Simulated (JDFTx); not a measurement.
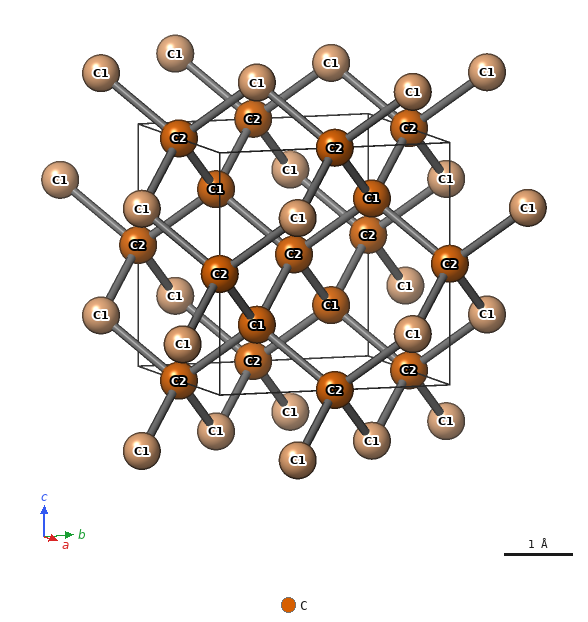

**Figure 1.** The input geometry (ball-and-stick view of the cell 4 times as large as that of the calculation, set on its symmetry axes, seen slightly off an axis; neighbours outside the cell are drawn fainter; atoms are numbered from 1 in the order of the input). Near neighbours in the crystal (not all of them lie inside the picture): C has 4 C at 1.56 Å.

Single-point calculation at one volume of an equation of state, with input and output: C

System: C (2 atoms in the cell).
Method: Kohn-Sham DFT of a periodic cell, PBE, PseudoDojo-SR-PBE-0.5-standard, no spin polarisation (JDFTx 1.7.0 (patched build)).

The structure derives from an entry of the Crystallography Open Database. It belongs to a series of runs on one base structure; here: volume scaled by 1.04.

## Output
```
*************** JDFTx 1.7.0 (patched build) ***************

Input parsed successfully to the following command list (including defaults):
[... the input with its defaults ...]

---------- Setting up symmetries ----------

Found 48 point-group symmetries of the bravais lattice
Found 48 space-group symmetries with basis
Applied RMS atom displacement 0 bohrs to make symmetries exact.

---------- Initializing the Grid ----------
R =
[            0      3.41443      3.41443  ]
[      3.41443            0      3.41443  ]
[      3.41443      3.41443            0  ]
unit cell volume = 79.6131
G =
[  -0.920093   0.920093   0.920093  ]
[   0.920093  -0.920093   0.920093  ]
[   0.920093   0.920093  -0.920093  ]
Minimum fftbox size, Smin = [  28  28  28  ]
Chosen fftbox size, S = [  28  28  28  ]

---------- Exchange Correlation functional ----------
Initalized PBE GGA exchange.
Initalized PBE GGA correlation.

---------- Setting up pseudopotentials ----------
Width of ionic core gaussian charges (only for fluid interactions / plotting) set to 0

Reading pseudopotential file 'pseudo/C.upf':
  'C' pseudopotential, 'PBE' functional
  Generated using ONCVPSP code by D. R. Hamann
  4 valence electrons, 2 orbitals, 4 projectors, 1001 radial grid points, with lMax = 1
    2S    l: 0   occupation:  2.0   eigenvalue: -0.505335
    2P    l: 1   occupation:  2.0   eigenvalue: -0.194238
  Core radius for overlap checks: 1.21 bohrs.

Initialized 1 species with 2 total atoms.

Folded 1 k-points by 13x13x13 to 2197 k-points.

---------- Setting up k-points, bands, fillings ----------
Reduced to 84 k-points under symmetry.
Computing the number of bands and number of electrons
Calculating initial fillings.
nElectrons:   8.000000   nBands: 9   nStates: 84

----- Setting up reduced wavefunction bases (one per k-point) -----
average nbasis = 998.066 , ideal nbasis = 998.284

---------- Setting up ewald sum ----------
Optimum gaussian width for ewald sums = 1.550775 bohr.
Real space sum over 1331 unit cells with max indices [  5  5  5  ]
Reciprocal space sum over 2197 terms with max indices [  6  6  6  ]

---------- Allocating electronic variables ----------
Initializing wave functions:  linear combination of atomic orbitals
Note: number of bands (9) exceeds available atomic orbitals (8)
C pseudo-atom occupations:   s ( 2 )  p ( 2 )
	FillingsUpdate:  mu: +0.623800542  nElectrons: 8.000000
LCAOMinimize: Iter:   0  F: -11.3929044596041944  |grad|_K:  3.878e-04  alpha:  1.000e+00
	FillingsUpdate:  mu: +0.622004222  nElectrons: 8.000000
LCAOMinimize: Iter:   1  F: -11.3933879498685524  |grad|_K:  3.117e-06  alpha:  9.441e-01  linmin:  3.843e-01  cgtest: -7.870e-01
	FillingsUpdate:  mu: +0.622004493  nElectrons: 8.000000
LCAOMinimize: Iter:   2  F: -11.3933879616293563  |grad|_K:  2.496e-06  alpha:  9.710e-01  linmin: -2.773e-06  cgtest:  8.030e-01
LCAOMinimize: Encountered beta<0, resetting CG.
	FillingsUpdate:  mu: +0.622015976  nElectrons: 8.000000
LCAOMinimize: Iter:   3  F: -11.3933879814959234  |grad|_K:  8.388e-09  alpha:  9.371e-01  linmin: -5.690e-03  cgtest:  1.176e-02
LCAOMinimize: Encountered beta<0, resetting CG.
LCAOMinimize: Converged (|Delta F|<1.000000e-06 for 2 iters).

-------- Electronic minimization -----------
Will mix electronic density at each iteration.
	FillingsUpdate:  mu: +0.622015976  nElectrons: 8.000000
	FillingsUpdate:  mu: +0.558747120  nElectrons: 8.000000
SCF: Cycle:  0   F: -11.444734825927931   dF: -5.135e-02   |Residual|: 6.260e-02   |deigs|: 1.420e-01
	FillingsUpdate:  mu: +0.562866812  nElectrons: 8.000000
SCF: Cycle:  1   F: -11.445228742970158   dF: -4.939e-04   |Residual|: 3.172e-02   |deigs|: 6.808e-03
	FillingsUpdate:  mu: +0.567762503  nElectrons: 8.000000
SCF: Cycle:  2   F: -11.445387113930222   dF: -1.584e-04   |Residual|: 3.234e-03   |deigs|: 6.975e-03
	FillingsUpdate:  mu: +0.567726433  nElectrons: 8.000000
SCF: Cycle:  3   F: -11.445388451602939   dF: -1.338e-06   |Residual|: 1.102e-03   |deigs|: 5.735e-04
	FillingsUpdate:  mu: +0.567939384  nElectrons: 8.000000
SCF: Cycle:  4   F: -11.445388659787072   dF: -2.082e-07   |Residual|: 1.563e-04   |deigs|: 2.321e-04
	FillingsUpdate:  mu: +0.567967370  nElectrons: 8.000000
SCF: Cycle:  5   F: -11.445388672667937   dF: -1.288e-08   |Residual|: 5.057e-05   |deigs|: 7.408e-05
	FillingsUpdate:  mu: +0.567972149  nElectrons: 8.000000
SCF: Cycle:  6   F: -11.445388675339704   dF: -2.672e-09   |Residual|: 1.094e-05   |deigs|: 5.049e-05
	FillingsUpdate:  mu: +0.567971354  nElectrons: 8.000000
SCF: Cycle:  7   F: -11.445388675581452   dF: -2.417e-10   |Residual|: 2.674e-06   |deigs|: 4.148e-05
SCF: Converged (|Delta E|<1.000000e-08 for 2 iters).

Setting wave functions to eigenvectors of Hamiltonian

# Stress tensor in Cartesian coordinates [Eh/a0^3]:
[  0.000482679            0            0  ]
[            0  0.000482679            0  ]
[            0            0  0.000482679  ]

# Ionic positions in lattice coordinates:
ion C   0.750000000000000   0.750000000000000   0.750000000000000 1
ion C   0.500000000000000   0.500000000000000   0.500000000000000 1

# Forces in Cartesian coordinates:
force C  -0.000000000000000  -0.000000000000000   0.000000000000000 1
force C  -0.000000000000000   0.000000000000000  -0.000000000000000 1

# Energy components:
   Eewald =      -12.6212560462158017
       EH =        0.9864330790618808
     Eloc =       -3.8997151688732359
      Enl =       -0.5444220307629817
      Exc =       -4.3068101625906694
 Exc_core =        0.5918358134355268
       KE =        8.3485458403638315
-------------------------------------
     Etot =      -11.4453886755814498
       TS =        0.0000000000000014
-------------------------------------
        F =      -11.4453886755814516

IonicMinimize: Iter:   0  F: -11.445388675581452  |grad|_K:  6.595e-36
IonicMinimize: Converged (|grad|_K<1.000000e-04).

#--- Lowdin population analysis ---
# oxidation-state C +0.015 +0.015

Dumping 'run.eigStats' ...
	eMin: -0.305285 at state 0 ( [ +0.000000 +0.000000 +0.000000 ] spin 0 )
	HOMO: +0.465273 at state 0 ( [ +0.000000 +0.000000 +0.000000 ] spin 0 )
	mu  : +0.567971
	LUMO: +0.616339 at state 43 ( [ +0.000000 +0.384615 +0.384615 ] spin 0 )
	eMax: +1.280142 at state 47 ( [ +0.000000 +0.461538 +0.461538 ] spin 0 )
	HOMO-LUMO gap: +0.151065
	Optical gap  : +0.202637 at state 0 ( [ +0.000000 +0.000000 +0.000000 ] spin 0 )
Done!
```

The run was set up as follows.

## Input file
```
lattice \
    0.0000000000     3.4144291341     3.4144291341 \
    3.4144291341     0.0000000000     3.4144291341 \
    3.4144291341     3.4144291341     0.0000000000
coords-type Lattice
ion C      0.7500000000     0.7500000000     0.7500000000 1
ion C      0.5000000000     0.5000000000     0.5000000000 1

ion-species pseudo/C.upf
elec-cutoff 41
elec-ex-corr gga-PBE
kpoint-folding 13 13 13
elec-smearing Fermi 0.0018374661
elec-n-bands 9
electronic-SCF nIterations 100 energyDiffThreshold 1e-08
electronic-minimize nIterations 30 energyDiffThreshold 1e-7
forces-output-coords Cartesian

dump-name run.$VAR
dump End Ecomponents EigStats BandEigs Kpoints Forces Stress
```

Command:
```bash
jdftx -c 1 -i C.in -o C.out
```

## Summary

```csv
quantity,value
outcome,converged
space group (tolerance 0.01 Å),Fd-3m (227)
electrons treated,8
free energy,−311.4449 eV
gap on the k-point mesh,4.11 eV
pressure,−14.20 GPa
largest force (length of the vector),under 0.001 eV/Å
hardware,"1 thread of Arm Neoverse V2, 24 GiB of memory available, shared host"
wall time,16 s
peak memory,0.06 GiB
```

## Remarks

Points of doubt noted for this run: empty levels loose. The cell is under a tension of 14.2 GPa at this level, so it is not at its equilibrium volume.
